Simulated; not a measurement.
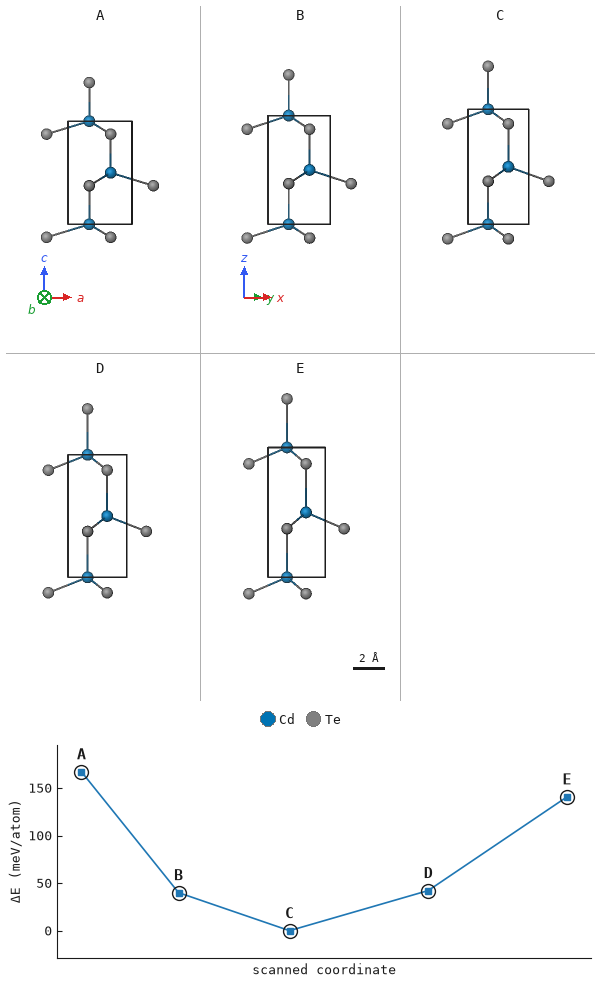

Frames of a one-coordinate scan of a crystal of CdTe (P6_3mc). x, y and z are the Cartesian axes of the input. The picture is a ball-and-stick view of the cell of the calculation, seen along the b axis.

Theory: DFT PBE, scalar-relativistic, plane waves, PAW. (plane-wave cutoff 420 eV; k-point mesh 9 × 9 × 4; occupations gaussian; smearing width 0.05 eV; no spin polarisation). Energies (free energies at the smearing named) are counted from the cell as listed in its source, which wasn't relaxed.

**Which coordinate changes from frame to frame?**

The ratio of the cell's length along z to its lengths across, counted as 1 for the reference, is changed at fixed volume (a c/a path), with the atoms kept at their fractional coordinates. In the frames the relative ratio is 0.85 (A), 0.92 (B), 1.00 (C), 1.10 (D), 1.20 (E). The lowest computed point lies at the relative ratio 1.00 (0.0 meV/atom). At the ends of the scan the energy is 167.0 meV/atom (0.85) and 140.6 meV/atom (1.20). The unrelaxed reference is under a pressure of 1.0 GPa. The distortion keeps the space group P6_3mc. At the relative ratio 1.20 the cell of the drawing goes a 4.633 → 4.360 Å, b 4.633 → 4.360 Å, c 7.602 → 8.585 Å.

Cost: 5 of the runs behind this (PBE single point; inputs of 4 atoms) took 35 to 38 s of wall time each (median 36 s), on one thread (processor not recorded). The program was a development build.
